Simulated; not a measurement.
Here is a crystal structure:

```
CELL_PARAMETERS angstrom
5.74820 0.00000 0.00000
0.00000 5.74820 0.00000
0.00000 0.00000 11.05330
ATOMIC_POSITIONS crystal
Cd 0.00000 0.00000 0.00000
Cu 0.50000 0.00000 0.25000
Cu 0.00000 0.50000 0.25000
Ge 0.50000 0.50000 0.00000
Se 0.27050 0.27050 0.13370
Se 0.77050 0.22950 0.36630
Se 0.72950 0.72950 0.13370
Se 0.22950 0.77050 0.36630
Cd 0.50000 0.50000 0.50000
Cu 0.00000 0.50000 0.75000
Cu 0.50000 0.00000 0.75000
Ge 0.00000 0.00000 0.50000
Se 0.77050 0.77050 0.63370
Se 0.27050 0.72950 0.86630
Se 0.22950 0.22950 0.63370
Se 0.72950 0.27050 0.86630
```

Question: Give a crystallographic description of this input.

Answer: Its composition is CdCu$_{2}$GeSe$_{4}$. Symmetry: I-42m (No. 121), body-centred tetragonal lattice. Cell content 2 Cd, 4 Cu, 2 Ge, 8 Se; Z = 2. The polyhedra are CdSe4 tetrahedra, CuSe4 tetrahedra and GeSe4 tetrahedra; they share corners. The coordination shell of Cd holds four Se in a tetrahedral arrangement at 2.65 Å. Cu bonds to four Se in a distorted tetrahedral arrangement at 2.41 Å. The neighbours of Ge are four Se in a distorted tetrahedral arrangement at 2.38 Å. The coordination shell of Se holds two Cu, one Cd and one Ge in a distorted tetrahedral arrangement (2.41 Å to Cu, 2.65 Å to Cd, 2.38 Å to Ge). The bonds build a three-dimensional framework.

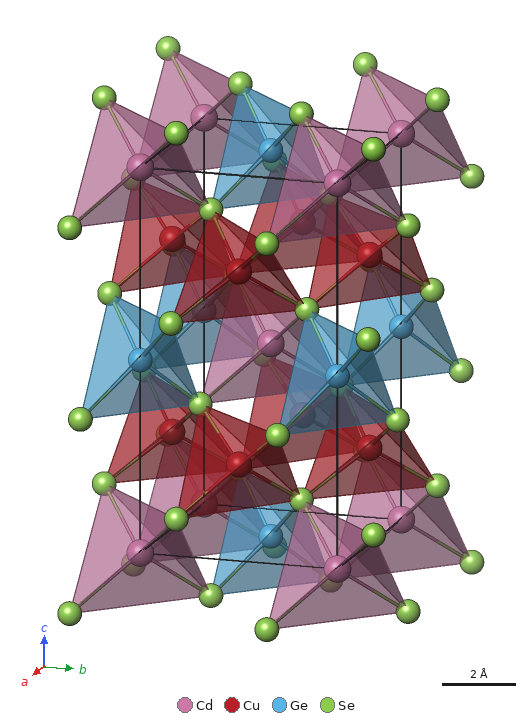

Structure drawing (polyhedral), viewed slightly off an axis. One conventional unit cell is framed, with atoms on its boundary repeated. A few atoms beyond the faces are included. Colours: cadmium pink, copper red, germanium blue, selenium green.

Origin of the cell: a structure as deposited in the Crystallography Open Database. Earlier steps of the study may have refined or changed the cell and positions. It went into a calculation with the program.

Cost: the r2SCAN single point behind this (8 atoms in its input) took 1.7 min (wall time) on 2 threads of Intel Xeon Platinum 8488C (Sapphire Rapids), with a peak memory of 1.3 GiB. Command: `dft run input.yaml --threads 2 --pin off --max-ram 5120MiB --backend cpu --events-out ev --progress --plain --runs-dir out`. The host was shared with other jobs. The program was a development build.
